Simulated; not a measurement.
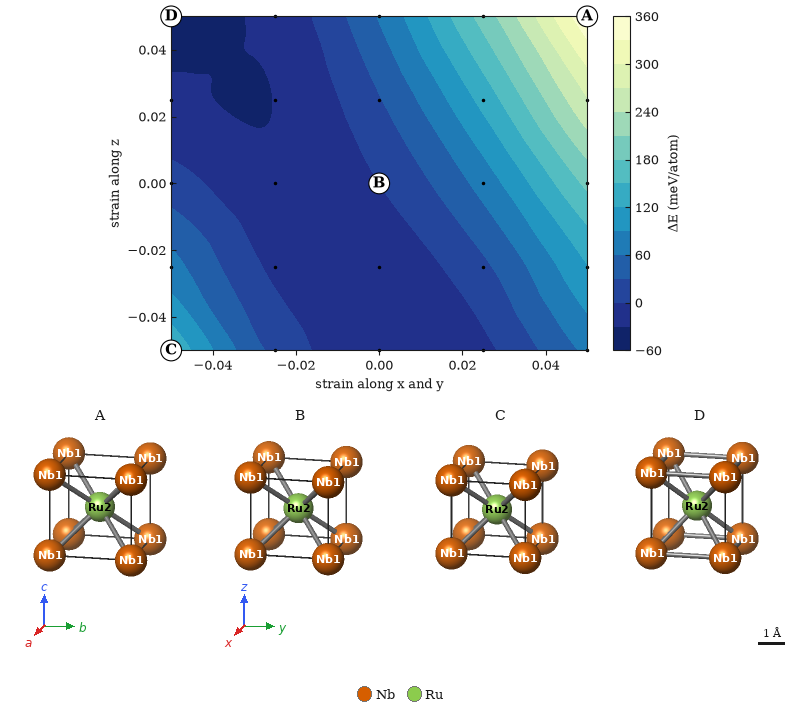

Energy scan for solid NbRu (Pm-3m), in which the cell is strained equally along x and y and separately along z, with the atoms kept at their fractional coordinates. x, y and z are the Cartesian axes of the input. The map is interpolated between the computed points (dots). The lettered frames are marked on it. Style: ball-and-stick. Shown: the cell of the calculation, slightly off an axis.

Level of theory: DFT PBEsol, scalar-relativistic, plane waves, PAW. Settings: plane-wave cutoff 420 eV; k-point mesh 16 × 16 × 16; occupations gaussian; smearing width 0.15 eV; no spin polarisation. Energies (free energies at the smearing named) are counted from the cell as listed in its source, which wasn't relaxed.

What does the map show?

Answer. In pairs of (strain along x and y; strain along z): the lowest computed point lies at (−0.050, 0.050) (−43 meV/atom), the highest at (0.050, 0.050) (354 meV/atom). It lies on the edge of the grid, so the true minimum may be outside the range scanned. The pressure runs from −31.6 GPa at (0.050, 0.050) to 35.8 GPa at (−0.050, −0.050). The frames lie at A (0.050, 0.050): 354 meV/atom, B (0.000, 0.000): 0 meV/atom, C (−0.050, −0.050): 145 meV/atom, D (−0.050, 0.050): −43 meV/atom.

Timing: 25 of the runs behind this (PBEsol single point; inputs of 2 atoms) took 4.9 to 18 s of wall time each (median 12 s), on one thread of Arm Neoverse V1. Launch command: `dft run input.yaml --threads 1 --pin off --max-ram 2560MiB --backend cpu --events-out ev --progress --plain --runs-dir out`. The hosts were shared with other jobs. The program was a development build.
